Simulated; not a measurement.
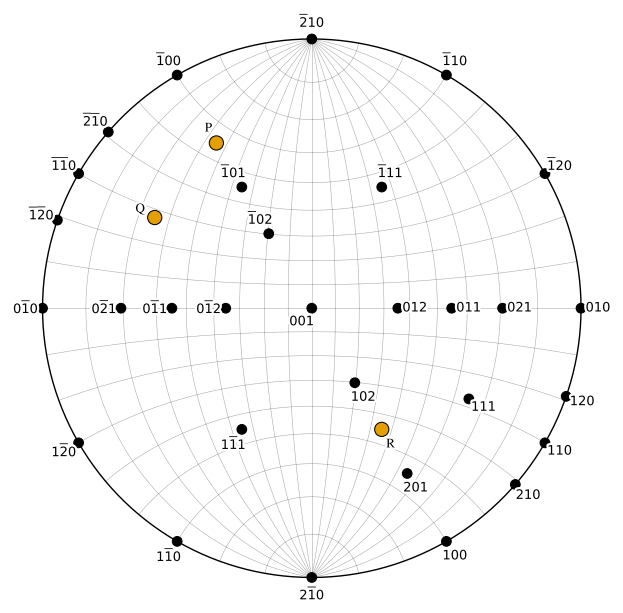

For Tl5Pb, coordinates from a relaxation with the program, DFT PBE+D3(BJ), scalar-relativistic, plane waves, PAW: stereographic projection of plane normals (upper hemisphere) centred on (0 0 1). Geometry calculated from the standardised cell; symmetry tolerance 0.002 Å.

a = 5.504 Å, b = 5.504 Å, c = 6.786 Å, α = 90.00°, β = 90.00°, γ = 120.00°.

### Index the poles marked P, Q, R.

P is (−2 0 1), in four indices (−2 0 2 1), 70.7° from the centre; Q is (−1 −1 1), in four indices (−1 −1 2 1), 67.9° from the centre; R is (1 0 1), in four indices (1 0 −1 1), 54.9° from the centre.

### What is the angle between the normals of (−2 −1 0) and (0 −1 2), and what are their d_hkl = 1/|g|?

64.0°; d = 1.801 Å and 2.764 Å.

Timing: the PBE+D3(BJ) cell relaxation behind this (6 atoms in its input) needed 62 s on one thread (processor not recorded). The program was a development build.
